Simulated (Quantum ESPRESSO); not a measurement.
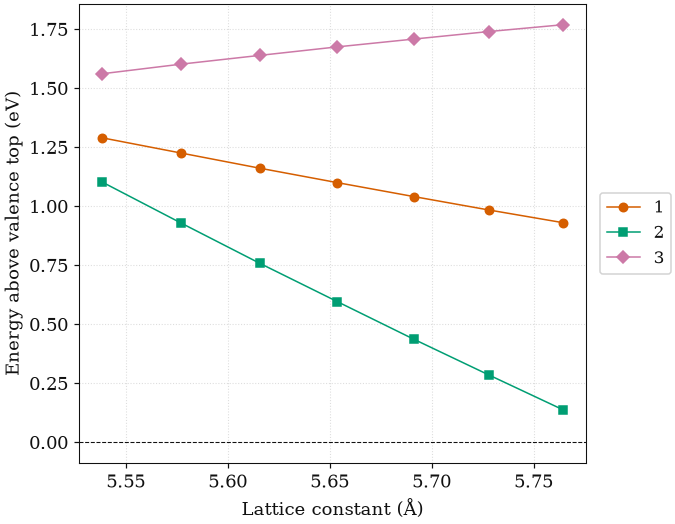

Lowest conduction level at each named k point, counted from the valence-band top at Γ. The curves are numbered.

System: zincblende GaAs, space group F-43m (No. 216), 2 atoms in the primitive cell. The cell is scaled uniformly. Level of theory: r2SCAN, SG15 PBE 1.2, no spin polarisation, no spin-orbit coupling, 6×6×6 k mesh, 1197 eV cutoff, Fermi-Dirac smearing of 0.05 eV; code Quantum ESPRESSO.

**Which curve belongs to which k point: L, X and Γ?**

1 is L; 2 is Γ; 3 is X. Γ falls by 0.96 eV, L falls by 0.36 eV and X rises by 0.21 eV.

**Which of these conduction levels is lowest, and does that change?**

The lowest is the one at Γ, over the whole range, so among these points the gap stays direct.

The potentials were made for another functional. Spin-orbit coupling is left out, which matters for As. LDA, GGA and most meta-GGA functionals understate gaps.

Run times: 7 timed runs behind this (r2SCAN single point; inputs of 2 atoms) took 4.3 to 4.6 min of wall time each (median 4.5 min), on 2 MPI ranks of Arm Neoverse V1. Launch command: `OMP_NUM_THREADS=1 mpirun -n 2 pw.x -nk 2 -in pw.in > pw.out`. The hosts were shared with other jobs. Quantum ESPRESSO was version 7.5.
